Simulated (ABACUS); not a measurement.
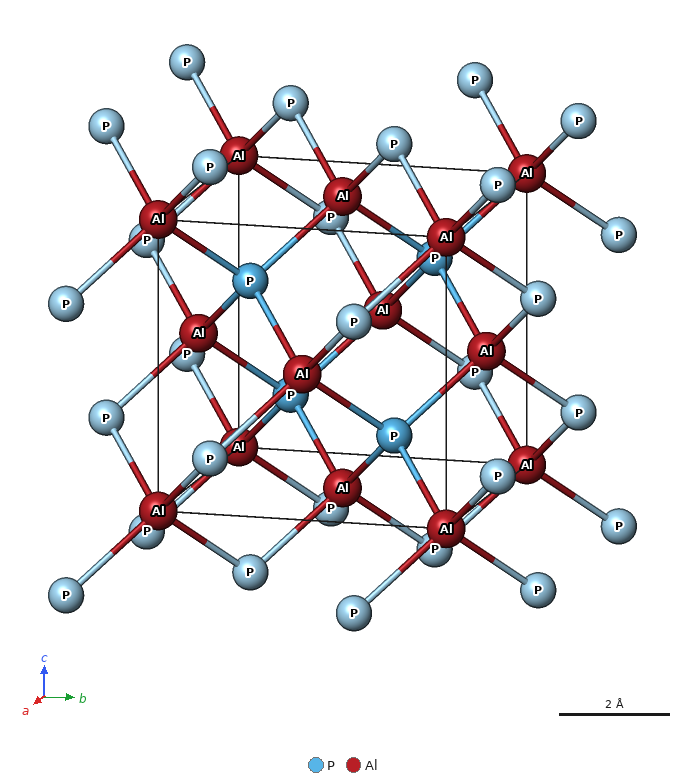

Fig. 1: The input geometry (ball-and-stick view of the cell 4 times as large as that of the calculation, set on its symmetry axes, seen slightly off an axis; neighbours outside the cell are drawn fainter).

## AlP: band-structure run (part 1 of 2)

AlP (2 atoms in the cell), computed with Kohn-Sham DFT of a periodic cell, TASK, SG15 ONCV 1.2 PBE, no spin polarisation (ABACUS 3.10.1).

The structure derives from an entry of the Crystallography Open Database.

Input file
```
INPUT_PARAMETERS
suffix              AlP
calculation         scf
basis_type          pw
pseudo_dir          ./
symmetry            1
dft_functional      MGGA_X_TASK+LDA_C_PW
ecutwfc             69
pseudo_rcut         10
nspin               1
nbands              18
ks_solver           dav
smearing_method     fd
smearing_sigma      0.00367493
scf_thr             1e-08
scf_nmax            100
mixing_type         broyden
mixing_beta         0.7
cal_force           1
cal_stress          1
mixing_tau          1
out_chg             1
out_pot             2
out_elf             1
```

File STRU
```
ATOMIC_SPECIES
P 30.9738 P_ONCV_PBE-1.2.upf
Al 26.9815 Al_ONCV_PBE-1.2.upf

LATTICE_CONSTANT
1.8897261246

LATTICE_VECTORS
0.0000000000 2.7255000000 2.7255000000
2.7255000000 0.0000000000 2.7255000000
2.7255000000 2.7255000000 0.0000000000

ATOMIC_POSITIONS
Direct

P
0.0
1
0.7500000000 0.7500000000 0.7500000000 1 1 1

Al
0.0
1
0.0000000000 0.0000000000 0.0000000000 1 1 1
```

File KPT
```
K_POINTS
0
Gamma
5 5 5 0 0 0
```

Launched with:
```bash
OMP_NUM_THREADS=1 mpirun -np 4 abacus > log
```

What the program printed
```
ABACUS v3.10.1

               Atomic-orbital Based Ab-initio Computation at UStc

 ------------------------------------------------------------------------------------

 READING GENERAL INFORMATION
                           global_out_dir = OUT.AlP/
                           global_in_card = INPUT
                               pseudo_dir = ./
                              orbital_dir =
                                    DSIZE = 4
                                    GSIZE = 1

 READING UNITCELL INFORMATION
                                    ntype = 2
                  lattice constant (Bohr) = 1.88973
              lattice constant (Angstrom) = 1

 READING ATOM TYPE 1
                               atom label = P
                      L=0, number of zeta = 1
                      L=1, number of zeta = 1
                      L=2, number of zeta = 1
             number of atom for this type = 1

 READING ATOM TYPE 2
                               atom label = Al
                      L=0, number of zeta = 1
                      L=1, number of zeta = 1
                      L=2, number of zeta = 1
             number of atom for this type = 1

                        TOTAL ATOM NUMBER = 2
DIRECT COORDINATES
    atom                   x                   y                   z     mag                  vx                  vy                  vz
taud_P1            0.7500000000        0.7500000000        0.7500000000  0.0000        0.0000000000        0.0000000000        0.0000000000
taud_Al1            0.0000000000        0.0000000000        0.0000000000  0.0000        0.0000000000        0.0000000000        0.0000000000

                          Volume (Bohr^3) = 273.253
                             Volume (A^3) = 40.4919

 Lattice vectors: (Cartesian coordinate: in unit of a_0)
                   +0             +2.7255             +2.7255
              +2.7255                  +0             +2.7255
              +2.7255             +2.7255                  +0
 Reciprocal vectors: (Cartesian coordinate: in unit of 2 pi/a_0)
            -0.183453           +0.183453           +0.183453
            +0.183453           -0.183453           +0.183453
            +0.183453           +0.183453           -0.183453
 The esolver type has been set to : ksdft_pw

                PAO radial cut off (Bohr) = 10

 Read in pseudopotential file is P_ONCV_PBE-1.2.upf
                     pseudopotential type = NC
          exchange-correlation functional = PBE
                 nonlocal core correction = 0
                        valence electrons = 5
                                     lmax = 1
                           number of zeta = 0
                     number of projectors = 4
                           L of projector = 0
                           L of projector = 0
                           L of projector = 1
                           L of projector = 1
 XC functional updated to : MGGA_X_TASK+LDA_C_PW
          exchange-correlation functional = MGGA_X_TASK+LDA_C_PW
                PAO radial cut off (Bohr) = 10

 Read in pseudopotential file is Al_ONCV_PBE-1.2.upf
                     pseudopotential type = NC
          exchange-correlation functional = PBE
                 nonlocal core correction = 0
                        valence electrons = 11
                                     lmax = 1
                           number of zeta = 0
                     number of projectors = 4
                           L of projector = 0
                           L of projector = 0
                           L of projector = 1
                           L of projector = 1
 XC functional updated to : MGGA_X_TASK+LDA_C_PW
          exchange-correlation functional = MGGA_X_TASK+LDA_C_PW
     initial pseudo atomic orbital number = 0

 SETUP THE ELECTRONS NUMBER
             electron number of element P = 5
       total electron number of element P = 5
            electron number of element Al = 11
      total electron number of element Al = 11
            AUTOSET number of electrons:  = 16
                           occupied bands = 8
                                   NBANDS = 18
                                   NLOCAL = 18

%%%%%%%%%%%%%%%%%%%%%%%%%%%%%%%%%%%%%%%%%%%%%%%%%%%%%%%%%%%%%%%%%%%%%%%%%%%%%%%%%%%%%%%%%%%%%%%%%%%%%%%%%%
 Warning: the number of valence electrons in pseudopotential > 3 for Al: [Ne] 3s2 3p1
 Pseudopotentials with additional electrons can yield (more) accurate outcomes, but may be less efficient.
 If you're confident that your chosen pseudopotential is appropriate, you can safely ignore this warning.
%%%%%%%%%%%%%%%%%%%%%%%%%%%%%%%%%%%%%%%%%%%%%%%%%%%%%%%%%%%%%%%%%%%%%%%%%%%%%%%%%%%%%%%%%%%%%%%%%%%%%%%%%%

 SETUP THE PLANE WAVE BASIS
 energy cutoff for charge/potential (unit:Ry) = 276
            fft grid for charge/potential = [ 40, 40, 40 ]
                        fft grid division = [ 1, 1, 1 ]
        big fft grid for charge/potential = [ 40, 40, 40 ]
                                     nbxx = 16000
                                     nrxx = 16000

 SETUP PLANE WAVES FOR CHARGE/POTENTIAL
                    number of plane waves = 21187
                         number of sticks = 1015

 PARALLEL PW FOR CHARGE/POTENTIAL
     PROC   COLUMNS(POT)             PW
        1            254           5296
        2            254           5298
        3            253           5296
        4            254           5297
 --------------- sum -------------------
        4           1015          21187
                            number of |g| = 247
                                  max |g| = 24.9046
                                  min |g| = 0.100965

----------- Double Check Mixing Parameters Begin ------------
mixing_type: broyden
mixing_beta: 0.7
mixing_gg0: 1
mixing_gg0_min: 0.1
mixing_ndim: 8
----------- Double Check Mixing Parameters End ------------

 LATTICE VECTORS: (CARTESIAN COORDINATE: IN UNIT OF A0)
                   +0             +2.7255             +2.7255
              +2.7255                  +0             +2.7255
              +2.7255             +2.7255                  +0
                       right hand lattice = 1
                                   NORM_A = 3.85444
                                   NORM_B = 3.85444
                                   NORM_C = 3.85444
                           ALPHA (DEGREE) = 60
                           BETA  (DEGREE) = 60
                           GAMMA (DEGREE) = 60

 The lattice vectors have been changed (STRU_SIMPLE.cif)

(for optimal symmetric configuration:)
                             BRAVAIS TYPE = 3
                     BRAVAIS LATTICE NAME = 03. Cubic F (face-centered)
                                    ibrav = 3
                                    IBRAV = 3
                                  BRAVAIS = FACE CENTERED CUBIC
                       LATTICE CONSTANT A = 5.451
Original cell was already a primitive cell.
                        ROTATION MATRICES = 48
              PURE POINT GROUP OPERATIONS = 24
                   SPACE GROUP OPERATIONS = 24
                                       C2 = 3
                                       C3 = 8
                                       C4 = 0
                                       C6 = 0
                                       S1 = 6
                                       S3 = 0
                                       S4 = 6
                                       S6 = 0
                              POINT GROUP = T_d
                                       C2 = 3
                                       C3 = 8
                                       C4 = 0
                                       C6 = 0
                                       S1 = 6
                                       S3 = 0
                                       S4 = 6
                                       S6 = 0
               POINT GROUP IN SPACE GROUP = T_d

 SETUP K-POINTS
                                    nspin = 1
                   Input type of k points = Monkhorst-Pack(Gamma)
                                   nkstot = 125
                       right hand lattice = 1
(for reciprocal lattice: )
                             BRAVAIS TYPE = 2
                     BRAVAIS LATTICE NAME = 02. Cubic I (body-centered)
                                    ibrav = 2
                       right hand lattice = 1
(for k-lattice: )
                             BRAVAIS TYPE = 2
                     BRAVAIS LATTICE NAME = 02. Cubic I (body-centered)
                                    ibrav = 2
                       right hand lattice = 1
                        ROTATION MATRICES = 48
                               nkstot_ibz = 10
K-POINTS REDUCTION ACCORDING TO SYMMETRY
     IBZ    DIRECT_X    DIRECT_Y    DIRECT_Z  WEIGHT  ibz2bz
       1  0.00000000  0.00000000  0.00000000  0.0080       0
       2  0.20000000  0.20000000  0.20000000  0.0640       1
       3  0.40000000  0.40000000  0.40000000  0.0640       2
       4  0.20000000  0.20000000  0.00000000  0.0480       6
       5  0.40000000  0.40000000  0.20000000  0.1920       7
       6 -0.40000000  0.40000000  0.40000000  0.1920       8
       7  0.40000000  0.20000000  0.20000000  0.0960       9
       8  0.40000000  0.40000000  0.00000000  0.0480      12
       9 -0.20000000  0.40000000  0.40000000  0.0960      13
      10 -0.40000000  0.40000000  0.20000000  0.1920      38

                               nkstot now = 10
[... K-POINTS DIRECT COORDINATES: 10 rows ...]

           k-point number in this process = 10
       minimum distributed K point number = 10
[... stars of the k points ...]

[... K-POINTS CARTESIAN COORDINATES: 10 rows ...]

[... K-POINTS DIRECT COORDINATES: 10 rows ...]

 SETUP PLANE WAVES FOR WAVE FUNCTIONS
     energy cutoff for wavefunc (unit:Ry) = 69
              fft grid for wave functions = [ 40, 40, 40 ]
                    number of plane waves = 3479
                         number of sticks = 301

 PARALLEL PW FOR WAVE FUNCTIONS
     PROC   COLUMNS(POT)             PW
        1             75            869
        2             75            869
        3             75            869
        4             76            872
 --------------- sum -------------------
        4            301           3479

 SETUP NONLOCAL PSEUDOPOTENTIALS IN PLANE WAVE BASIS
 P non-local projectors:
 projector 1 L=0
 projector 2 L=0
 projector 3 L=1
 projector 4 L=1
 Al non-local projectors:
 projector 1 L=0
 projector 2 L=0
 projector 3 L=1
 projector 4 L=1
      TOTAL NUMBER OF NONLOCAL PROJECTORS = 16

 Init Non-Local PseudoPotential table :
 Init Non-Local-Pseudopotential done.

                                     npwx = 663

 -------------------------------------------
 SELF-CONSISTENT
 -------------------------------------------
                                 init_chg = atomic

 PW ALGORITHM --------------- ION=   1  ELEC=   1--------------------------------
 Notice: Threshold on eigenvalues was too large.
 hsover_error=0.16 > DRHO=0.107237
 Origin diag ethr = 0.01
 New diag ethr = 0.00067023

 Density error is 0.107153939267
                          Error Threshold = 0.000670229777465
----------------------------------------------------------
     Energy           Rydberg                 eV
----------------------------------------------------------
 E_KohnSham     -149.8985968925      -2039.4750399424
 E_Harris       -151.8347134025      -2065.8172564710
 E_Fermi        0.7056526934         9.6008974391
----------------------------------------------------------

 PW ALGORITHM --------------- ION=   1  ELEC=   2--------------------------------

 Density error is 0.0401738235185
                          Error Threshold = 0.000669712120416
----------------------------------------------------------
     Energy           Rydberg                 eV
----------------------------------------------------------
 E_KohnSham     -150.0892966055      -2042.0696426466
 E_Harris       -151.6039497227      -2062.6775555349
 E_Fermi        0.7890419974         10.7354671262
----------------------------------------------------------

 PW ALGORITHM --------------- ION=   1  ELEC=   3--------------------------------

 Density error is 0.00375625376789
                          Error Threshold = 0.000251086396991
```
